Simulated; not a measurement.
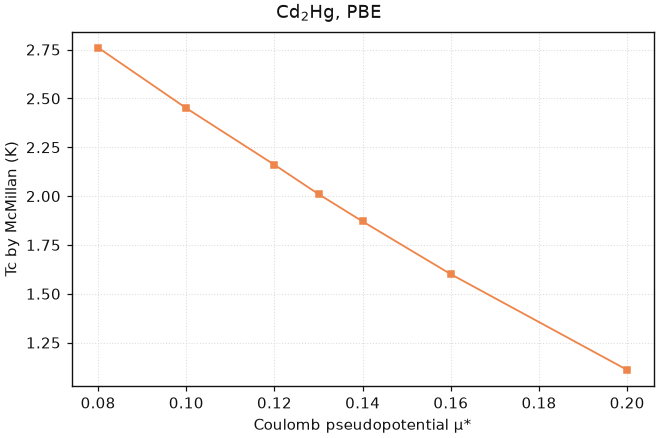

The picture above shows the Tc by McMillan against Coulomb pseudopotential μ* for Cd₂Hg, space group I4/mmm (No. 139).

Starting cell:
```
CELL_PARAMETERS angstrom
-2.01035 2.01035 4.42340
2.01035 -2.01035 4.42340
2.01035 2.01035 -4.42340
ATOMIC_POSITIONS crystal
Cd 0.33386 0.33386 0.00000
Cd 0.66614 0.66614 0.00000
Hg 0.00000 0.00000 0.00000
```

How it was computed, with an electronic-structure code: plane-wave density functional theory, PAW datasets, Methfessel-Paxton smearing 0.2 eV: electron-phonon coupling from a displaced supercell and closed forms of the transition temperature against the Coulomb pseudopotential; spin fluctuations left out. Level: PBE, no spin polarisation.

| setting | value |
| --- | --- |
| PAW set | soft_2 |
| wave cutoff | 420 eV |
| k mesh | 12×12×12 |
| supercell | (2, 2, 2) |
| fine mesh | 24×24×24 |

From this curve and the settings, what does the calculation give for the Tc by Allen–Dynes at the same points?

The Tc by Allen–Dynes falls from 2.94 K at Coulomb pseudopotential μ* 0.08 to 1.15 K at 0.20.

| Coulomb pseudopotential μ* | Tc by Allen–Dynes (K) |
| --- | --- |
| 0.08 | 2.94 |
| 0.10 | 2.59 |
| 0.12 | 2.27 |
| 0.13 | 2.11 |
| 0.14 | 1.96 |
| 0.16 | 1.67 |
| 0.20 | 1.15 |

Limits of the calculation: no spin-orbit coupling, which matters for these elements; not converged in the fine mesh; small supercell, couplings not converged in it.

The PBE phonon run behind this needed 23 min on 8 threads of Arm Neoverse V1, with a peak memory of 12 GiB. Launch command: `dft run input.yaml --threads 8 --pin off --max-ram 15360MiB --backend cpu --events-out ev --progress --plain --runs-dir out`. The host was shared, so the time is rough. The program was a development build.
